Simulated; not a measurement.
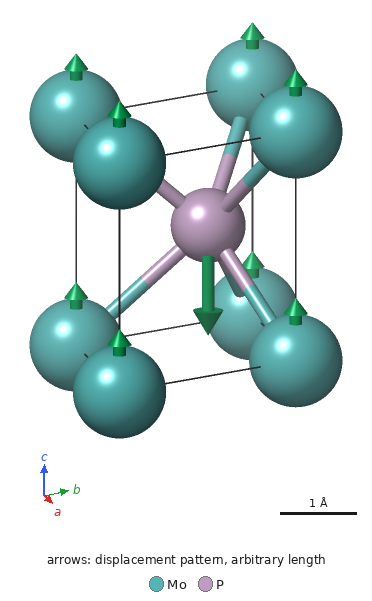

Lattice vibrations of crystalline MoP relaxed at 22 GPa, at the zone centre. The optical levels lie at 457 (×2), 475 cm⁻¹. One mode is drawn. The green arrows are the displacements of the atoms (eigenvector over the root of the mass), of arbitrary overall length and sign. Style: ball-and-stick. Shown: the cell of the calculation, slightly off an axis.

Computed with DFT LDA, scalar-relativistic, plane waves, PAW. Set-up: plane-wave cutoff 420 eV; k-point mesh 18 × 18 × 14; occupations fermi dirac; smearing width 0.15 eV; target pressure 22 GPa; no spin polarisation.

The frequencies depend somewhat on the k-mesh and the smearing.

Q: Which of these frequencies is the drawn mode's?

A: The level at 475 cm⁻¹. This is the A₂″ mode, the highest optical level, infrared-active by symmetry. The P sublattice moves against the Mo sublattice, along c; the kinetic energy is shared as P 76 %, Mo 24 %. In this calculation the crystal has no gap, so free carriers would screen its infrared response.

Cost: the LDA phonon run behind this took 77 s on one thread of AMD EPYC 7R43 (Zen 3), with a peak memory of 1.1 GiB. Command: `dft run input.yaml --threads 1 --pin off --max-ram 3072MiB --backend cpu --events-out ev --progress --plain --runs-dir out`. The host was shared, so the time is rough. The program was a development build.
